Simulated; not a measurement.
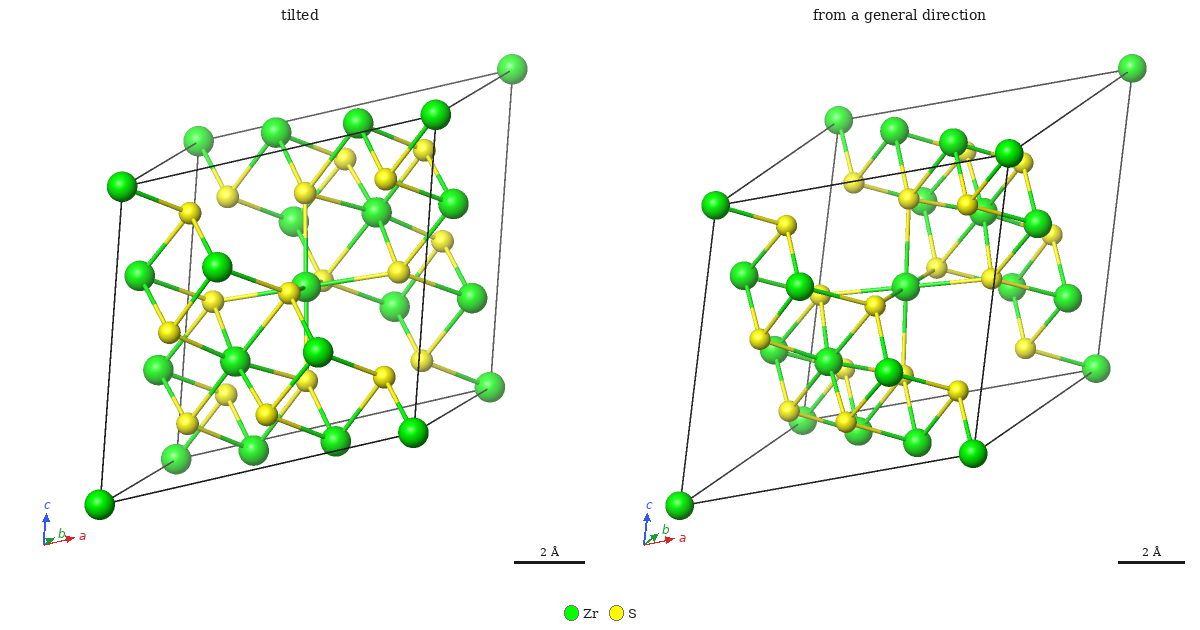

The figure gives a ball-and-stick picture of the atoms, viewed slightly off an axis and from a general direction. The supercell is drawn as a box. The host is ZrS2, in a cell of 27 sites, and the cell carries a charge of +3.

> Identify the point defect.

An interstitial zirconium atom. It is bonded to six S in a distorted octahedral arrangement at about 2.7 Å. Some metal-metal contacts may not be counted.

The calculation used DFT PBE, scalar-relativistic, plane waves, PAW, with an energy cutoff of 420 eV, a 2×2×2 mesh of k-points, Gaussian smearing of 0.01 eV, collinear spins.

> Is the defect magnetic?

Yes, a net moment of 0.5 μB per cell in this solution, though bands are partly filled on the k-mesh, so it needn't be a moment of the defect.

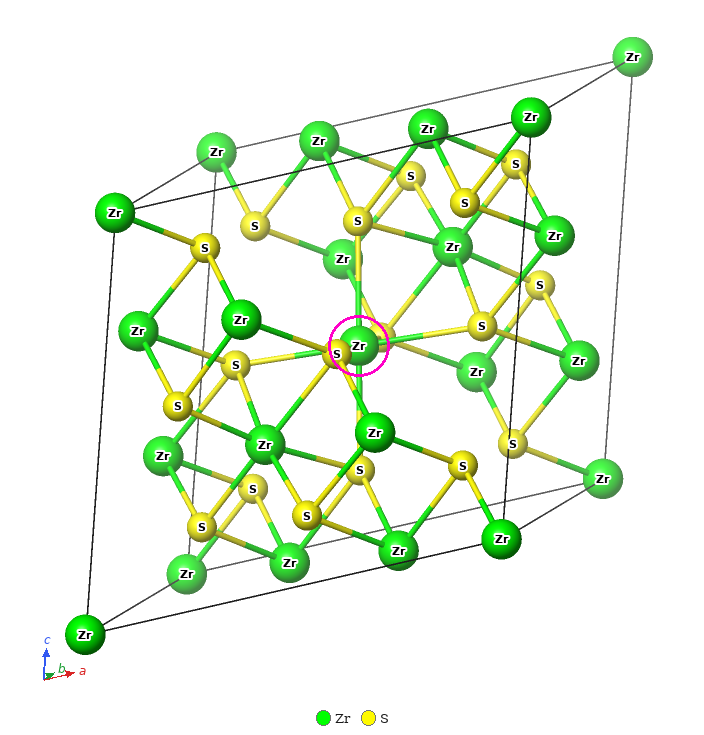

The same cell with a ring at the defect's site.

The atoms were relaxed in the host's cell with the program, DFT PBE, scalar-relativistic, plane waves, PAW.

Cost: the PBE relaxation behind this (28 atoms in its input) took 2 min (wall time) on 4 threads of Intel Xeon Platinum 8581C (Emerald Rapids), with a peak memory of 2.4 GiB. The machine was shared, so the time is rough. The program was a development build.
